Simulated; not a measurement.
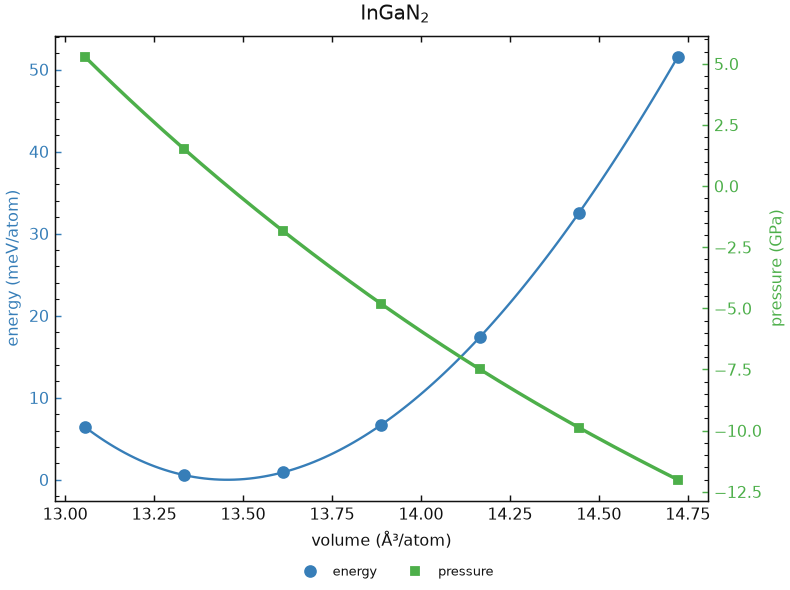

Plotted: energy and pressure against volume for InGaN₂, space group P3m1 (No. 156).

Cell as given: a = 3.399 Å, b = 3.399 Å, c = 5.552 Å, α = 90.00°, β = 90.00°, γ = 120.00°; 4 atoms.

Method: plane-wave DFT, no spin polarisation; energies at scaled volumes of the given cell, shape and fractions fixed, counted from the fit's minimum, third-order Birch-Murnaghan fit. Level: r2SCAN.

- k mesh: 9×9×5
- occupations: Fermi–Dirac
- smearing width: 0.05 eV
- potentials: built-in PAW
- wave cutoff: 500 eV
- density cutoff: 2000 eV

### What equilibrium volume and bulk modulus follow from the curve?

A third-order Birch–Murnaghan fit gives V0 = 13.46 Å³/atom, B0 = 164 GPa and B′ = 4.5.

### What does the pressure do across the range?

It falls from 5.29 GPa at volume 13.06 Å³/atom to −12.01 GPa at 14.72 Å³/atom, and changes sign near 13.46 Å³/atom.

Caveats: the atomic fractions, and in a volume scan the shape, are frozen while scaling, which makes layered, chain and framework solids too stiff.

The computed values:

```tsv
volume (Å³/atom)	energy (meV/atom)	pressure (GPa)
13.06	6.44	5.29
13.33	0.59	1.53
13.61	0.89	-1.82
13.89	6.70	-4.82
14.17	17.43	-7.50
14.44	32.54	-9.88
14.72	51.55	-12.01
```

Run time: the r2SCAN equation of state behind this (4 atoms in its input) took 59 s of wall time on 2 threads of Arm Neoverse V2. The host was shared, and the program was a development build.
